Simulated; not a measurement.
# Run report: InHg, geometry relaxation (part 2 of 2)

InHg (R-3m, 2 atoms in the cell); DFT, PBE, plane waves, PAW, no spin polarisation; cutoff 420 eV, 14×14×14 k-mesh, tetrahedron_uncorrected. The structure derives from an entry of the Crystallography Open Database.

Geometry of the input (Å; fractional positions):
```
1.7960  1.0369  4.3573
-1.7960  1.0369  4.3573
0.0000  -2.0738  4.3573
In 0.5000  0.5000  0.5000
Hg 0.0000  0.0000  0.0000
```

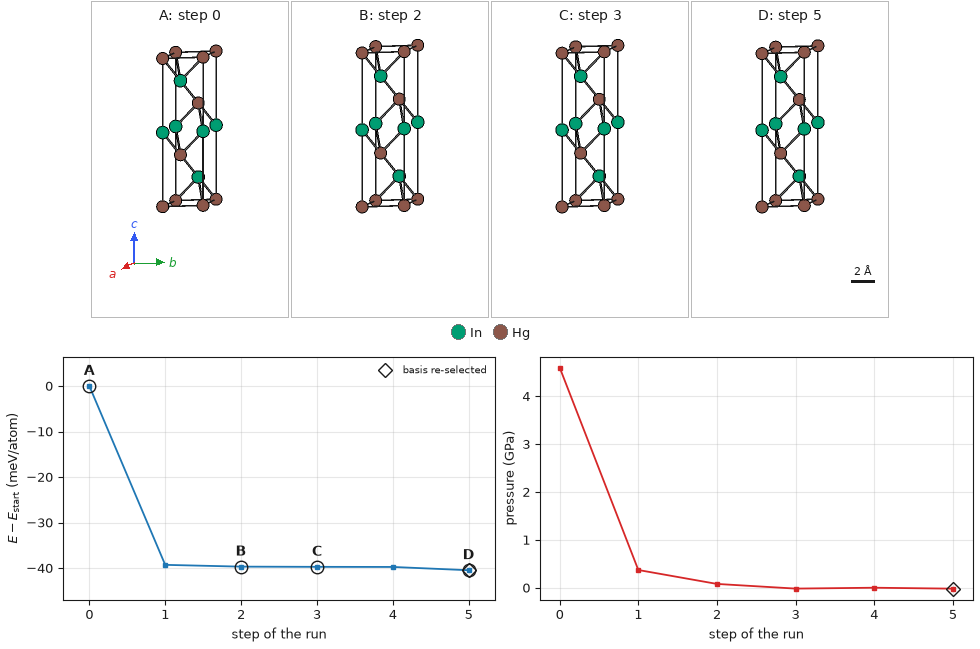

*Frames of the relaxation (ball-and-stick view of the cell 3 times as large as that of the calculation, set on its symmetry axes, seen slightly off an axis) above the curves, on which the letters mark them (the first geometry is step 0 here and step 1 in the log).*

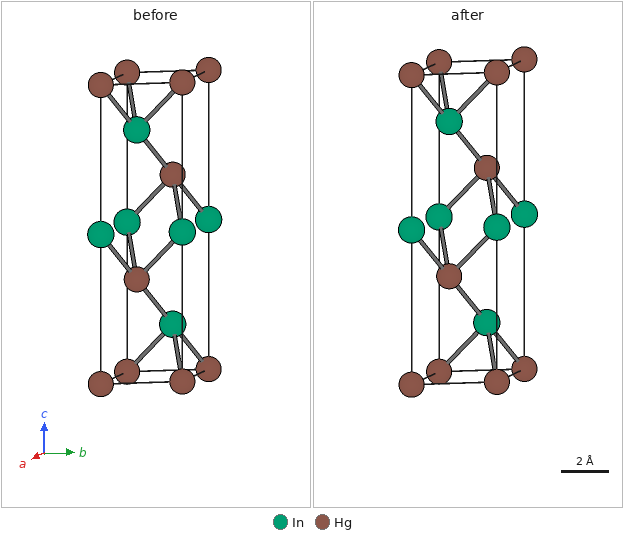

*Before (left) and after (right) the relaxation, at one scale (ball-and-stick view of the cell 3 times as large as that of the calculation, set on its symmetry axes, seen slightly off an axis).*

The energy falls by 39.7 meV per atom in 4 geometry steps. All forces vanish by symmetry, so only the cell relaxes. The pressure goes from 4.60 to −0.02 GPa. No atom moves by more than 0.005 Å relative to the cell. The volume changes by +13.3 %, with a = b 3.592 → 3.759 Å (+4.6 %), c 13.072 → 13.529 Å (+3.5 %). Among the contacts that change: In1–Hg2 3.008 → 3.129 Å. The space group stays R-3m (No. 166). A last SCF at the same geometry on a re-selected plane-wave basis shifts the energy by −0.7 meV per atom. (Atoms are counted from 1 in the order of the input.)

```
basis re-selected at this cell: Δ(F+E_penalty+E_count) = -1.445e-3 eV, ΔP = -0.020 GPa vs the last step (what re-selecting the basis moved, of the pressure what is left beyond the Pulay correction that the steps carried, after the strain that the cell walked since its last selection, with what the two solves' SCF thresholds leave and, on support functions, any second-order correction that the steps lacked; it is no measure of the basis error at this ecutwfc). This SCF's stress stands 2.24e-2 GPa from its target on what of the cell is left free (relax.cell.stress_tol is 5.00e-2 GPa) and its largest allowed force component is 1.77e-30 eV/Å (relax.f_tol is 5.00e-3 eV/Å): within both
SCF converged after 6 iterations
Free energy (F): -19411.263519 eV
Harris-Foulkes:  -19411.263519 eV  (|F-HF|=0.00e0)
Internal energy: -19411.263519 eV  (E = F + TS)
E sigma→0 (E₀):  -19411.263519 eV
Fermi energy:    10.944140 eV
--- Per-component energies (eV) ---
  E_band       = -483.843010
  E_kinetic    = 844.706911
  E_local      = -4041.265055  (includes V_loc(G=0)·N_el)
  E_nonlocal   = 437.704133
  E_hartree    = 1689.025059
  E_xc         = -436.417359
  E_vxc        = -362.183955  (∫ρ·V_xc dr)
  E_paw        = -14096.468965  (= ΣΔE_a)
  E_vpaw       = -740.856007  (= ΣTr[D̂ρ^β])
  E_aug_tail   = 0.000953  (compensation charges beyond the density's cutoff)
  E_ewald      = -3808.549196
  E_smearing   = -0.000000  (= −TS)
  E_closure    = 0.000000  (closes the sum)
  Σ components = -19411.263519   (vs F -19411.263519, Δ=0.00e0)
--- Forces (eV/Å), atoms counted from 1 ---
  atom   1  In    -0.00000000     0.00000000     0.00000000
  atom   2  Hg    -0.00000000     0.00000000     0.00000000
  max |Σ_I F_I| component: 3.57e-30 eV/Å
--- Stress (GPa, compression-positive) ---
       -0.015786      -0.000000       0.000000
       -0.000000      -0.015786      -0.000000
        0.000000      -0.000000      -0.022396
  P = ⅓ Tr σ = -0.0180 GPa (-0.180 kbar)
--- Band table (eV; the first three rows and the last of 288) ---
  k-point 0: bands = ["-104.1180", "-52.5739", "-52.5387", "-52.5387", "-3.6692", "-3.6606", "-3.6606", "-3.6047", "-3.6047", "2.0848", "3.7655", "3.9869", "3.9869", "4.1349", "4.1349", "10.2943", "11.1313", "16.5999", "16.5999", "20.1914", "20.5052"]
  k-point 1: bands = ["-104.1180", "-52.5739", "-52.5388", "-52.5387", "-3.6664", "-3.6604", "-3.6552", "-3.6071", "-3.6044", "2.1648", "3.7835", "3.9766", "4.0044", "4.1106", "4.1266", "10.2381", "11.3184", "15.9896", "16.5114", "19.7252", "19.8973"]
  k-point 2: bands = ["-104.1180", "-52.5739", "-52.5392", "-52.5388", "-3.6687", "-3.6499", "-3.6406", "-3.6137", "-3.6030", "2.4010", "3.8218", "3.9602", "4.0494", "4.0504", "4.1067", "10.1373", "11.7705", "14.7346", "16.2933", "18.5080", "19.1919"]
  k-point 287: bands = ["-104.1180", "-52.5740", "-52.5387", "-52.5387", "-3.6511", "-3.6511", "-3.6509", "-3.5901", "-3.5901", "3.6511", "3.9187", "3.9187", "4.0767", "4.1023", "4.1023", "4.5576", "17.5855", "17.5855", "18.5538", "18.5538", "19.1542"]
--- Relaxed structure (5 steps of the walk, 5 accepted, 1 SCFs on fresh bases) ---
  F+E_penalty+E_count = -19411.26351939 eV   max|allowed force component| = 1.767e-30 eV/Å   (the final SCF, on the basis selected at the relaxed cell)
  cell:  # Å, volume = 55.1727 Å³
    - [1.8792912579448016, 1.0850093136773908, 4.509678049517529]
    - [-1.8792912579448016, 1.0850093136773908, 4.509678049517529]
    - [-3.407019931507261e-34, -2.1700186273030337, 4.50967804952998]
  atoms:
    - { symbol: In, position: [0.5, 0.5, 0.4999999999999999] }
    - { symbol: Hg, position: [-1.4542706243490617e-34, -1.448685498999949e-34, -1.7610371295937267e-34] }
```

## File rho_z.tsv
```
# z_ang	rho[e/angstrom^3]
# format = dft-planar-average/11
# lattice	1.879291258	1.085009314	4.509678050
# lattice	-1.879291258	1.085009314	4.509678050
# lattice	-0.000000000	-2.170018627	4.509678050
# sites	2
# site	49	0.000000000	0.000000000	6.764517074
# site	80	-0.000000000	0.000000000	-0.000000000
0.000000	1.092551e0
0.139017	1.069019e0
0.278034	1.002251e0
0.417051	9.022661e-1
0.556068	7.823210e-1
0.695085	6.563760e-1
0.834103	5.371618e-1
0.973120	4.350101e-1
1.112137	3.579587e-1
1.251154	3.118750e-1
1.390171	2.991322e-1
1.529188	3.174696e-1
1.668205	3.613379e-1
1.807222	4.242352e-1
1.946239	4.989515e-1
2.085256	5.761185e-1
2.224274	6.440107e-1
2.363291	6.907262e-1
2.502308	7.073909e-1
2.641325	6.907262e-1
2.780342	6.440107e-1
2.919359	5.761185e-1
3.058376	4.989515e-1
3.197393	4.242352e-1
3.336410	3.613379e-1
3.475427	3.174696e-1
3.614445	2.991322e-1
3.753462	3.118750e-1
3.892479	3.579587e-1
4.031496	4.350101e-1
4.170513	5.371618e-1
4.309530	6.563760e-1
4.448547	7.823210e-1
4.587564	9.022661e-1
4.726581	1.002251e0
4.865598	1.069019e0
```

## File v_z.tsv
```
# z_ang	v_es[eV]	v_tot[eV]
# format = dft-planar-average/11
# xc	pbe
# density_cutoff_ev	1680
# datasets	In=:simpson_from_first_knot:soft	Hg=:simpson_from_first_knot:soft
# lattice	1.879291258	1.085009314	4.509678050
# lattice	-1.879291258	1.085009314	4.509678050
# lattice	-0.000000000	-2.170018627	4.509678050
# sites	2
# site	49	0.000000000	0.000000000	6.764517074
# site	80	-0.000000000	0.000000000	-0.000000000
0.000000	5.094099e0	-5.550066e0
0.139017	5.131900e0	-5.488759e0
0.278034	5.247586e0	-5.302835e0
0.417051	5.446637e0	-4.989727e0
0.556068	5.733661e0	-4.553723e0
0.695085	6.106553e0	-4.011459e0
0.834103	6.540332e0	-3.404438e0
0.973120	6.964793e0	-2.820478e0
1.112137	7.300538e0	-2.359953e0
1.251154	7.494126e0	-2.097594e0
1.390171	7.512473e0	-2.077552e0
1.529188	7.346447e0	-2.303020e0
1.668205	7.030350e0	-2.721320e0
1.807222	6.647336e0	-3.227133e0
1.946239	6.283133e0	-3.713554e0
2.085256	5.982180e0	-4.118959e0
2.224274	5.763031e0	-4.414805e0
2.363291	5.631914e0	-4.591848e0
2.502308	5.588469e0	-4.650524e0
2.641325	5.631914e0	-4.591848e0
2.780342	5.763031e0	-4.414805e0
2.919359	5.982180e0	-4.118959e0
3.058376	6.283133e0	-3.713554e0
3.197393	6.647336e0	-3.227133e0
3.336410	7.030350e0	-2.721320e0
3.475427	7.346447e0	-2.303020e0
3.614445	7.512473e0	-2.077552e0
3.753462	7.494126e0	-2.097594e0
3.892479	7.300538e0	-2.359953e0
4.031496	6.964793e0	-2.820478e0
4.170513	6.540332e0	-3.404438e0
4.309530	6.106553e0	-4.011459e0
4.448547	5.733661e0	-4.553723e0
4.587564	5.446637e0	-4.989727e0
4.726581	5.247586e0	-5.302835e0
4.865598	5.131900e0	-5.488759e0
```

## Trajectory as extended XYZ (Å, eV, eV/Å), 6 frames, from step=1 to step=6
```
2
Lattice="1.7960 1.0369 4.3573 -1.7960 1.0369 4.3573 0.0000 -2.0738 4.3573" Properties=species:S:1:pos:R:3:forces:R:3 step=1 energy=-19411.18258 pressure_GPa=4.60
In    0.0000    0.0000    6.5360    0.0000   0.0000   0.0000
Hg    0.0000    0.0000    0.0000    0.0000   0.0000   0.0000
2
Lattice="1.8626 1.0754 4.5215 -1.8626 1.0754 4.5215 0.0000 -2.1508 4.5215" Properties=species:S:1:pos:R:3:forces:R:3 step=2 energy=-19411.26115 pressure_GPa=0.37
In    0.0000    0.0000    6.7822    0.0000   0.0000   0.0000
Hg    0.0000    0.0000    0.0000    0.0000   0.0000   0.0000
2
Lattice="1.8716 1.0806 4.5269 -1.8716 1.0806 4.5269 0.0000 -2.1611 4.5269" Properties=species:S:1:pos:R:3:forces:R:3 step=3 energy=-19411.26194 pressure_GPa=0.08
In    0.0000    0.0000    6.7904    0.0000   0.0000   0.0000
Hg    0.0000    0.0000    0.0000    0.0000   0.0000   0.0000
2
Lattice="1.8767 1.0835 4.5217 -1.8767 1.0835 4.5217 0.0000 -2.1670 4.5217" Properties=species:S:1:pos:R:3:forces:R:3 step=4 energy=-19411.26203 pressure_GPa=-0.02
In    0.0000    0.0000    6.7825    0.0000   0.0000   0.0000
Hg    0.0000    0.0000    0.0000    0.0000   0.0000   0.0000
2
Lattice="1.8793 1.0850 4.5097 -1.8793 1.0850 4.5097 0.0000 -2.1700 4.5097" Properties=species:S:1:pos:R:3:forces:R:3 step=5 energy=-19411.26207 pressure_GPa=0.00
In    0.0000    0.0000    6.7645    0.0000   0.0000   0.0000
Hg    0.0000    0.0000    0.0000    0.0000   0.0000   0.0000
2
Lattice="1.8793 1.0850 4.5097 -1.8793 1.0850 4.5097 0.0000 -2.1700 4.5097" Properties=species:S:1:pos:R:3:forces:R:3 step=6 energy=-19411.26352 pressure_GPa=-0.02
In    0.0000    0.0000    6.7645    0.0000   0.0000   0.0000
Hg    0.0000    0.0000    0.0000    0.0000   0.0000   0.0000
```

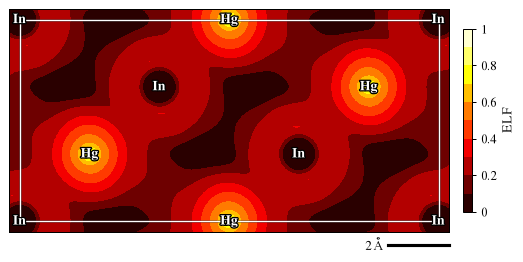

*ELF on the (110) plane of the conventional cell.*

The section cuts through In and Hg sites. In–Hg (3.13 Å): the ELF is about 0.25 at the midpoint. The strong features right at Hg lie inside the PAW spheres (semicore, d or f shells) and say nothing about bonding. Core electrons are frozen (PAW), so the fields are smoothed inside the atomic spheres.

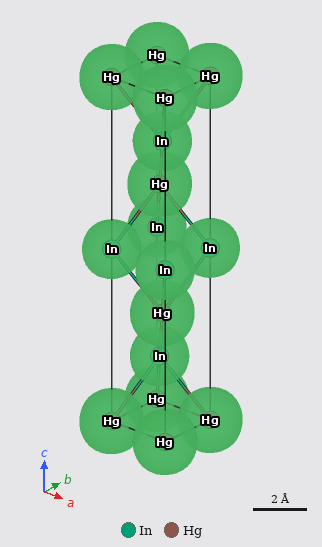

*Isosurface of the valence electron density at 0.3 e/Å³ (green), seen at an oblique angle. Sticks mark near contacts. The outline is the cell set on symmetry axes.*

At this value the density breaks into separate islands; it holds about 85 % of the electrons treated as valence (semicore included). It is pinched off along the In–Hg (3.13 Å) contacts. On the grid the lowest density along these lines, outside the cores, is 0.17 e/Å³ (In–Hg, 3.13 Å).

Cost: the run behind this (2 atoms in its input) took 33 s on 2 threads of Arm Neoverse V2, with a peak memory of 0.56 GiB. Command: `dft run input.yaml --threads 2 --pin off --max-ram 5120MiB --backend cpu --events-out ev --progress --plain --runs-dir out`. The host was shared, and the program was a development build.
